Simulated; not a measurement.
## Ti₉O₁₆ (charge +4): nudged elastic band (part 3 of 3)

Ti₉O₁₆ (defect cell, 25 atoms in the cell, total charge +4); DFT PBE, scalar-relativistic, plane waves, PAW, no spin polarisation; cutoff 420 eV, 3×3×3 k-mesh, Gaussian smearing of 0.02 eV. The structure derives from an entry of the Crystallography Open Database.

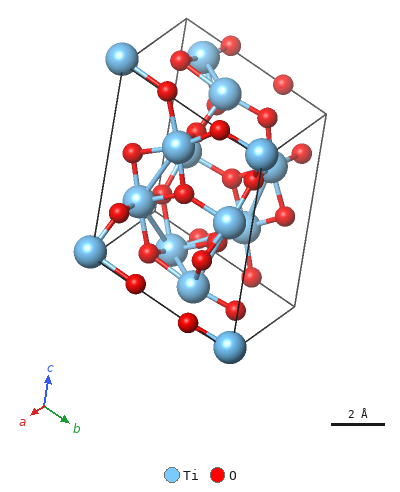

The starting structure (ball-and-stick view of the cell of the calculation, seen slightly off an axis).

### Output, continued
```
--- NEB band (7 images, 14 band iterations, 632 SCF iterations) ---
  forward barrier  = 0.170618 eV
  backward barrier = 0.170618 eV
  lagrangian_above_aufbau_ev (what the smearing adds, to first order; not taken off the barriers): saddle image -0.000000 eV, end points -0.000000 and -0.000000 eV
  climbing image's point = of an order that was not read
  energies are F+E_penalty+E_count in eV, relative to image 0
  image     s (Å)  Δ vs image 0  max|band force component| (eV/Å)
      0    0.0000      0.000000                                 —
      1    0.3574      0.016596                          1.697e-2
      2    0.7152      0.104134                          1.368e-2
  *   3    1.0731      0.170618                          7.671e-3
      4    1.5898      0.051779                          3.382e-2
      5    2.1065      0.028111                          1.695e-2
      6    2.6231     -0.000000                                 —
  climbing-image geometry (image 3):
  cell:  # Å, volume = 255.6052 Å³
    - [-4.6432750096, 4.6432750096, 0.0]
    - [4.6432750096, 4.6432750096, 0.0]
    - [0.0, -4.6432750096, -5.9277640514]
  atoms:
    - { symbol: Ti, position: [0.7372063127763541, 0.7613044718284349, 0.4893922783524645] }
    - { symbol: Ti, position: [0.5604474218464528, 0.5267182660896832, 0.015327187550009334] }
    - { symbol: Ti, position: [0.2548187234639068, 0.22805934463610394, 0.48939244861724884] }
    - { symbol: Ti, position: [-0.04248617132074547, -0.011420995562013782, 0.015327257134198061] }
    - { symbol: Ti, position: [0.14580295964163056, 0.6366090727665407, 0.25510438494399046] }
    - { symbol: Ti, position: [0.8466387580889638, 0.41611485721670294, 0.7292190704103084] }
    - { symbol: Ti, position: [0.6119342611774654, 0.11846543965159739, 0.25510382849315466] }
    - { symbol: Ti, position: [0.38521376411022235, 0.8130756229244229, 0.7292197139525223] }
    - { symbol: O, position: [0.24673737410748176, 0.5327154980192292, 0.47789154524770666] }
    - { symbol: O, position: [-0.0025204409025109038, 0.29896414813914923, -0.00461054839291673] }
    - { symbol: O, position: [0.7550981342603549, 0.07166736394540446, 0.5141819545154116] }
    - { symbol: O, position: [0.5156845455017318, 0.8068949201925009, 0.004097721401138127] }
    - { symbol: O, position: [0.4311830050122403, 0.6190196802692404, 0.2302897021879398] }
    - { symbol: O, position: [0.176838293889307, 0.37641268443911413, 0.7486421581568325] }
    - { symbol: O, position: [0.9281438975628774, 0.12734466818366943, 0.2663574967185807] }
    - { symbol: O, position: [0.6763840366407261, 0.8582463092823993, 0.7402710274551813] }
    - { symbol: O, position: [0.2617174795184305, 0.942484555548216, 0.5141816981853905] }
    - { symbol: O, position: [-0.00895336080364408, 0.6971725745894959, 0.0040979670920769555] }
    - { symbol: O, position: [0.733787209821934, 0.44514565193980693, 0.4778906926067552] }
    - { symbol: O, position: [0.5005427112526829, 0.1963946377553952, -0.004611108565668359] }
    - { symbol: O, position: [0.8408472877735906, 0.6389827038326064, 0.26635796900881015] }
    - { symbol: O, position: [0.5665205155939587, 0.3819930272745771, 0.7402707467826118] }
    - { symbol: O, position: [0.3017403370778141, 0.11123989429420113, 0.23029007801821705] }
    - { symbol: O, position: [0.07443732120784768, 0.8722001171465725, 0.7486425749411968] }
    - { symbol: Ti, position: [0.18700444405092798, 0.18567346869695045, 0.8713761884868401] }
```

### The last band as extended XYZ (Å, eV, eV/Å)
```
25
Lattice="-4.6433 4.6433 0.0000 4.6433 4.6433 0.0000 0.0000 -4.6433 -5.9278" Properties=species:S:1:pos:R:3:forces:R:3 image=0 energy=-31657.42519
Ti    0.1370    4.6025   -2.8706    0.0004   0.0002   0.0027
Ti   -0.1160    5.0066    0.0097   -0.0021  -0.0059  -0.0004
Ti   -0.1615    0.0405   -2.8706   -0.0009  -0.0003   0.0009
Ti    0.0918   -0.3638    0.0097    0.0005   0.0070   0.0010
Ti    2.3970    2.3224   -1.5399   -0.0014   0.0001  -0.0004
Ti   -2.1818    2.4536   -4.3428   -0.0026  -0.0011  -0.0012
Ti   -2.4214    2.3206   -1.5399    0.0016   0.0003  -0.0006
Ti    2.1574    2.1893   -4.3427    0.0019   0.0024  -0.0005
O     1.4692    1.2919   -2.9167   -0.0031  -0.0024   0.0016
O     1.5300    1.2862   -0.0209   -0.0015  -0.0007   0.0005
O    -3.1251    1.3425   -2.9879    0.0004   0.0005   0.0016
O     1.4191    6.0512   -0.0097    0.0016   0.0021  -0.0021
O     0.7597    3.6130   -1.3622   -0.0019   0.0023  -0.0031
O     0.7592   -1.0493   -4.5749   -0.0010  -0.0004  -0.0003
O    -3.8482    3.6272   -1.5731   -0.0023   0.0018  -0.0012
O     0.8135    3.6045   -4.3649   -0.0007   0.0014   0.0010
O     3.1006    3.3005   -2.9878    0.0001   0.0000   0.0012
O     3.1998    3.2350   -0.0097   -0.0008  -0.0007  -0.0014
O    -1.4936    3.3511   -2.9167    0.0024   0.0018   0.0024
O    -1.5546    3.3568   -0.0209    0.0021  -0.0006   0.0008
O    -0.8195    5.6592   -1.5730    0.0018  -0.0022  -0.0015
O    -0.8380    1.0385   -4.3651    0.0015  -0.0023   0.0028
O    -0.7842    1.0301   -1.3622    0.0026  -0.0030  -0.0025
O     3.8595    1.0492   -4.5748    0.0016  -0.0010  -0.0008
Ti   -0.0123   -2.3218   -5.7474   -0.0003   0.0007  -0.0004
25
Lattice="-4.6433 4.6433 0.0000 4.6433 4.6433 0.0000 0.0000 -4.6433 -5.9278" Properties=species:S:1:pos:R:3:forces:R:3 image=1 energy=-31657.40860
Ti    0.1200    4.6645   -2.9112   -0.0086  -0.0094   0.0126
Ti   -0.1523    5.0066   -0.0629   -0.0037  -0.0043   0.0141
Ti   -0.1405   -0.0173   -2.9112    0.0087   0.0091   0.0129
Ti    0.1319   -0.3595   -0.0629    0.0043   0.0040   0.0142
Ti    2.3219    2.3927   -1.5272    0.0142  -0.0007  -0.0162
Ti   -2.1019    2.4541   -4.3369   -0.0266  -0.0076  -0.0011
Ti   -2.3424    2.2545   -1.5272   -0.0143   0.0008  -0.0160
Ti    2.0815    2.1931   -4.3369    0.0265   0.0077  -0.0019
O     1.4192    1.3316   -2.8871    0.0205  -0.0126  -0.0033
O     1.5125    1.3078    0.0015    0.0327  -0.0154  -0.0007
O    -3.1028    1.3378   -2.9838    0.0166  -0.0051   0.0195
O     1.3981    6.0623   -0.0087    0.0198  -0.0047   0.0011
O     0.7600    3.6669   -1.3226   -0.0086  -0.0298   0.0015
O     0.7955   -1.0396   -4.4957   -0.0163  -0.0121  -0.0101
O    -3.8020    3.6098   -1.5969   -0.0134  -0.0084   0.0050
O     0.8103    3.6382   -4.3785    0.0013  -0.0139   0.0091
O     3.0824    3.3093   -2.9838   -0.0166   0.0051   0.0197
O     3.2248    3.2281   -0.0087   -0.0199   0.0048   0.0010
O    -1.4396    3.3155   -2.8871   -0.0207   0.0124  -0.0036
O    -1.5329    3.3394    0.0016   -0.0324   0.0154  -0.0006
O    -0.8617    5.6806   -1.5969    0.0130   0.0088   0.0048
O    -0.8307    1.0089   -4.3785   -0.0015   0.0140   0.0095
O    -0.7804    0.9802   -1.3226    0.0089   0.0296   0.0016
O     3.8273    1.0435   -4.4957    0.0163   0.0121  -0.0102
Ti   -0.0102   -2.3197   -5.5880   -0.0002   0.0002  -0.0627
25
Lattice="-4.6433 4.6433 0.0000 4.6433 4.6433 0.0000 0.0000 -4.6433 -5.9278" Properties=species:S:1:pos:R:3:forces:R:3 image=2 energy=-31657.32106
Ti    0.1169    4.6843   -2.9087    0.0021  -0.0003   0.0126
Ti   -0.1644    4.9969   -0.0873   -0.0130   0.0185  -0.0018
Ti   -0.1333   -0.0330   -2.9086   -0.0021   0.0003   0.0125
Ti    0.1480   -0.3457   -0.0873    0.0129  -0.0184  -0.0019
Ti    2.2888    2.4290   -1.5194    0.0034  -0.0133   0.0034
Ti   -2.0389    2.4624   -4.3294   -0.0338  -0.0095   0.0031
Ti   -2.3052    2.2223   -1.5194   -0.0034   0.0132   0.0034
Ti    2.0225    2.1889   -4.3294    0.0337   0.0094   0.0033
O     1.3604    1.3729   -2.8593    0.0334  -0.0245  -0.0191
O     1.4650    1.3454    0.0138    0.0586  -0.0438  -0.0021
O    -3.1295    1.3908   -3.0086    0.0401  -0.0509   0.0440
O     1.3661    6.1004   -0.0181    0.0149  -0.0168   0.0137
O     0.8108    3.7403   -1.3289   -0.0500  -0.0582   0.0384
O     0.8634   -0.9813   -4.4608   -0.0483  -0.0543  -0.0055
O    -3.7498    3.6375   -1.5972   -0.0319  -0.0187  -0.0060
O     0.8292    3.6717   -4.3839   -0.0112  -0.0128   0.0163
O     3.1131    3.2605   -3.0086   -0.0401   0.0509   0.0439
O     3.2608    3.1941   -0.0181   -0.0149   0.0168   0.0137
O    -1.3768    3.2784   -2.8593   -0.0334   0.0245  -0.0190
O    -1.4814    3.3058    0.0138   -0.0587   0.0438  -0.0022
O    -0.9099    5.6571   -1.5972    0.0320   0.0186  -0.0060
O    -0.8456    0.9795   -4.3838    0.0112   0.0128   0.0162
O    -0.8272    0.9110   -1.3289    0.0500   0.0583   0.0384
O     3.7635    0.9893   -4.4608    0.0483   0.0543  -0.0055
Ti   -0.0082   -2.3177   -5.3856    0.0001  -0.0001  -0.1936
25
Lattice="-4.6433 4.6433 0.0000 4.6433 4.6433 0.0000 0.0000 -4.6433 -5.9278" Properties=species:S:1:pos:R:3:forces:R:3 image=3 energy=-31657.25457
Ti    0.1119    4.6856   -2.9010    0.0007  -0.0012   0.0048
Ti   -0.1566    4.9768   -0.0909    0.0023  -0.0017   0.0071
Ti   -0.1243   -0.0302   -2.9010   -0.0008   0.0012   0.0048
Ti    0.1442   -0.3215   -0.0909   -0.0023   0.0017   0.0071
Ti    2.2789    2.4484   -1.5122   -0.0029  -0.0017   0.0022
Ti   -1.9990    2.4773   -4.3226    0.0035  -0.0028  -0.0037
Ti   -2.2913    2.2069   -1.5122    0.0029   0.0017   0.0022
Ti    1.9867    2.1780   -4.3226   -0.0035   0.0028  -0.0037
O     1.3279    1.4002   -2.8328    0.0006  -0.0004  -0.0012
O     1.3999    1.3979    0.0273   -0.0033   0.0020   0.0002
O    -3.1734    1.4514   -3.0479   -0.0021   0.0010  -0.0022
O     1.3522    6.1221   -0.0243   -0.0003  -0.0009  -0.0015
O     0.8722    3.8071   -1.3651    0.0003   0.0006  -0.0034
O     0.9267   -0.9073   -4.4378    0.0011   0.0033  -0.0038
O    -3.7183    3.6642   -1.5789   -0.0004  -0.0004  -0.0006
O     0.8444    3.6884   -4.3882    0.0015  -0.0018  -0.0013
O     3.1610    3.2040   -3.0479    0.0021  -0.0010  -0.0023
O     3.2787    3.1766   -0.0243    0.0003   0.0009  -0.0015
O    -1.3402    3.2551   -2.8328   -0.0006   0.0004  -0.0012
O    -1.4122    3.2575    0.0273    0.0033  -0.0020   0.0001
O    -0.9373    5.6345   -1.5789    0.0004   0.0004  -0.0005
O    -0.8568    0.9669   -4.3882   -0.0015   0.0018  -0.0013
O    -0.8845    0.8483   -1.3651   -0.0003  -0.0005  -0.0034
O     3.7042    0.9193   -4.4378   -0.0011  -0.0033  -0.0038
Ti   -0.0062   -2.3156   -5.1653    0.0000   0.0000   0.0067
25
Lattice="-4.6433 4.6433 0.0000 4.6433 4.6433 0.0000 0.0000 -4.6433 -5.9278" Properties=species:S:1:pos:R:3:forces:R:3 image=4 energy=-31657.37341
Ti    0.0882    4.6642   -2.8972   -0.0168  -0.0201   0.0307
Ti   -0.1467    4.9167   -0.0867    0.0251  -0.0354   0.0085
Ti   -0.0966   -0.0047   -2.8972    0.0167   0.0201   0.0307
Ti    0.1384   -0.2572   -0.0867   -0.0251   0.0354   0.0086
Ti    2.2841    2.4636   -1.5056    0.0171  -0.0140   0.0110
Ti   -1.9685    2.4906   -4.3372    0.0195  -0.0163  -0.0253
Ti   -2.2924    2.1959   -1.5056   -0.0171   0.0140   0.0110
Ti    1.9602    2.1689   -4.3372   -0.0195   0.0163  -0.0254
O     1.2926    1.4528   -2.8135   -0.0261   0.0158  -0.0109
O     1.3016    1.4926    0.0583   -0.0579   0.0421   0.0207
O    -3.2693    1.5363   -3.0965   -0.0466   0.0490  -0.0331
O     1.3238    6.1452   -0.0358   -0.0176  -0.0023  -0.0105
O     0.9575    3.8716   -1.4210    0.0350   0.0399  -0.0436
O     0.9972   -0.8143   -4.4228    0.0353   0.0666  -0.0011
O    -3.6729    3.7261   -1.5467    0.0192   0.0287   0.0115
O     0.8822    3.7179   -4.4014    0.0239   0.0079  -0.0238
O     3.2610    3.1232   -3.0965    0.0467  -0.0490  -0.0331
O     3.3111    3.1575   -0.0358    0.0176   0.0023  -0.0105
O    -1.3010    3.2067   -2.8135    0.0261  -0.0158  -0.0110
O    -1.3099    3.1669    0.0583    0.0579  -0.0421   0.0207
O    -0.9787    5.5767   -1.5467   -0.0192  -0.0287   0.0116
O    -0.8906    0.9415   -4.4014   -0.0239  -0.0079  -0.0238
O    -0.9658    0.7879   -1.4210   -0.0350  -0.0399  -0.0436
O     3.6378    0.8306   -4.4228   -0.0354  -0.0666  -0.0011
Ti   -0.0042   -2.3135   -4.8552    0.0000   0.0000   0.1317
25
Lattice="-4.6433 4.6433 0.0000 4.6433 4.6433 0.0000 0.0000 -4.6433 -5.9278" Properties=species:S:1:pos:R:3:forces:R:3 image=5 energy=-31657.39708
Ti    0.1237    4.6300   -2.8878   -0.0062  -0.0098   0.0109
Ti   -0.0341    4.8576   -0.0796   -0.0049  -0.0160   0.0162
Ti   -0.1280    0.0336   -2.8878    0.0062   0.0098   0.0109
Ti    0.0298   -0.1940   -0.0796    0.0049   0.0160   0.0162
Ti    2.2393    2.2984   -1.4056    0.0007  -0.0035  -0.0161
Ti   -1.9626    2.4467   -4.3392    0.0071   0.0020   0.0030
Ti   -2.2436    2.3652   -1.4056   -0.0006   0.0035  -0.0161
Ti    1.9582    2.2169   -4.3392   -0.0070  -0.0020   0.0031
O     1.2608    1.4842   -2.8358   -0.0019   0.0009   0.0008
O     1.2456    1.5442    0.0675    0.0017   0.0007  -0.0036
O    -3.3533    1.5826   -3.1490   -0.0015  -0.0037   0.0089
O     1.3337    6.1712   -0.0452   -0.0005   0.0002  -0.0057
O     1.0270    3.8713   -1.4532   -0.0046   0.0045  -0.0046
O     1.0278   -0.7639   -4.4366    0.0034   0.0129  -0.0086
O    -3.6698    3.7884   -1.5139    0.0006  -0.0020  -0.0078
O     0.9093    3.7558   -4.4380    0.0027   0.0014   0.0005
O     3.3490    3.0810   -3.1489    0.0015   0.0037   0.0089
O     3.3053    3.1357   -0.0451    0.0004  -0.0002  -0.0057
O    -1.2651    3.1795   -2.8358    0.0019  -0.0009   0.0008
O    -1.2500    3.1194    0.0675   -0.0017  -0.0007  -0.0036
O    -0.9778    5.5185   -1.5139   -0.0006   0.0020  -0.0078
O    -0.9136    0.9078   -4.4380   -0.0027  -0.0014   0.0005
O    -1.0313    0.7923   -1.4532    0.0046  -0.0045  -0.0046
O     3.6111    0.7843   -4.4366   -0.0034  -0.0129  -0.0086
Ti   -0.0021   -2.3115   -4.5877    0.0000   0.0000   0.0122
25
Lattice="-4.6433 4.6433 0.0000 4.6433 4.6433 0.0000 0.0000 -4.6433 -5.9278" Properties=species:S:1:pos:R:3:forces:R:3 image=6 energy=-31657.42519
Ti    0.1319    4.5035   -2.8608   -0.0011   0.0026  -0.0012
Ti   -0.0011    4.7430   -0.0580    0.0002  -0.0016  -0.0006
Ti   -0.1323    0.1642   -2.8608    0.0024  -0.0019  -0.0005
Ti    0.0007   -0.0753   -0.0580    0.0001   0.0014  -0.0004
Ti    2.2809    2.1847   -1.3887    0.0002  -0.0004   0.0027
Ti   -1.9583    2.4377   -4.4361   -0.0059   0.0021  -0.0004
Ti   -2.2811    2.4831   -1.3887   -0.0003   0.0009   0.0009
Ti    1.9579    2.2298   -4.4362    0.0070  -0.0005   0.0010
O     1.2829    1.5081   -2.8830    0.0014   0.0007   0.0010
O     1.2913    1.5620    0.1197    0.0023   0.0019  -0.0031
O    -3.3709    1.5624   -3.0929   -0.0004   0.0010  -0.0003
O     1.3055    6.1698   -0.0911    0.0018   0.0023  -0.0012
O     1.0294    3.8153   -1.4348    0.0018  -0.0024   0.0024
O     1.0352   -0.7671   -4.4667   -0.0006  -0.0021   0.0008
O    -3.6644    3.8644   -1.5059    0.0000  -0.0001   0.0012
O     0.9134    3.7651   -4.4555   -0.0007   0.0008  -0.0014
O     3.3708    3.1054   -3.0928   -0.0010  -0.0016  -0.0008
O     3.3376    3.1411   -0.0910   -0.0022  -0.0018  -0.0015
O    -1.2831    3.1596   -2.8831   -0.0023  -0.0015   0.0028
O    -1.2915    3.1058    0.1197   -0.0030  -0.0026  -0.0025
O    -0.9791    5.4467   -1.5060    0.0005  -0.0004   0.0016
O    -0.9137    0.9026   -4.4555    0.0021  -0.0016  -0.0021
O    -1.0297    0.8524   -1.4347   -0.0024   0.0031   0.0016
O     3.6079    0.7916   -4.4667   -0.0007   0.0015   0.0005
Ti   -0.0002   -2.3094   -4.2655    0.0007   0.0003  -0.0004
```

### Results in brief

- outcome: converged
- highest image above the start: 0.171 eV
- highest image above the end: 0.171 eV
- electrons treated: 200
- wall time: 6.8 min (CPU time 18 min)
- peak memory: 2.8 GiB

### Remarks

Whether the highest image is a saddle point, and of what order, was not checked.

Hardware: 4 threads of AMD EPYC 9R45 (Zen 5). The host was shared with other jobs. The program was a development build.
